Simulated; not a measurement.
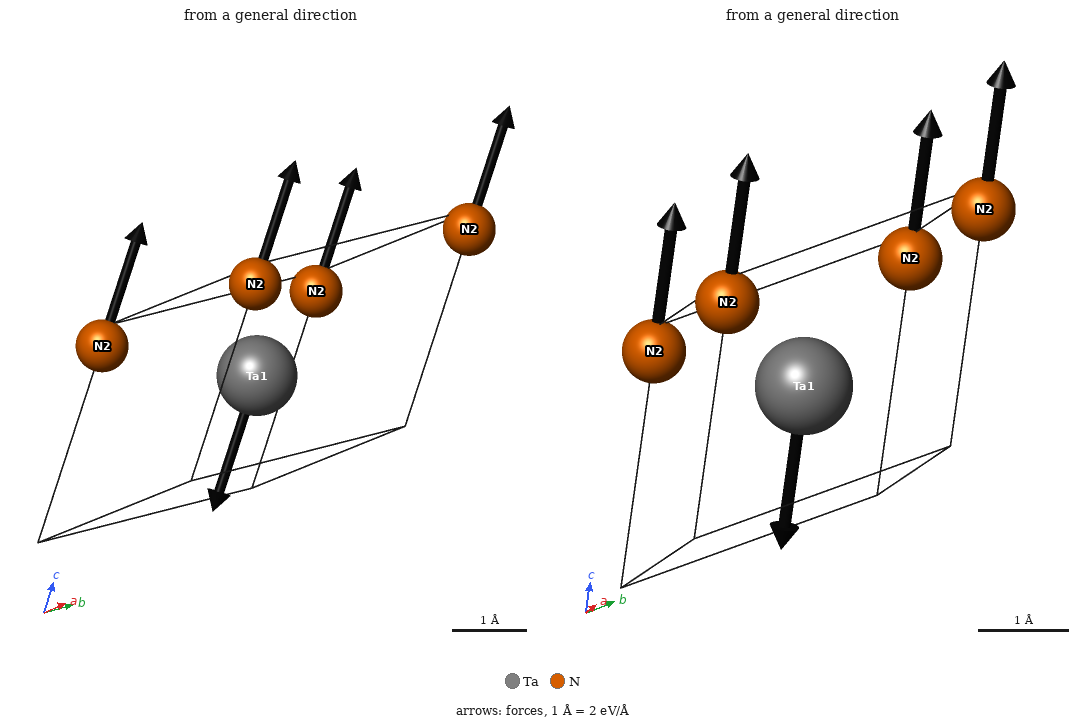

Structure drawing (spheres-only), viewed from two general directions. Atoms at the boundary of the simulation cell (the box) are drawn once for each face, edge or corner they touch. The arrows are the computed forces on the atoms.

System: TaN. Level of theory and settings: DFT PBE, scalar-relativistic, plane waves, PAW, plane-wave cutoff 420 eV, a 24×24×24 grid in reciprocal space, Gaussian smearing of 0.15 eV, no spin polarisation.

> Judging by the arrows, is the geometry relaxed?

No. The atoms still feel forces of up to about 2.9 eV/Å, far above a usual threshold of 0.01 to 0.03 eV/Å.

> Identify the atom with the maximum force.

Ta1 and N2, about 2.9 eV/Å.

Provenance: a structure as deposited in the Crystallography Open Database. The cell was then strained or its atoms displaced on purpose. It went into a calculation with the program.

Cost: the PBE single point behind this (2 atoms in its input) took 25 s on 2 threads of Intel Xeon Platinum 8259CL (Skylake/Cascade Lake), with a peak memory of 0.99 GiB. The host was shared with other jobs. The program was a development build.
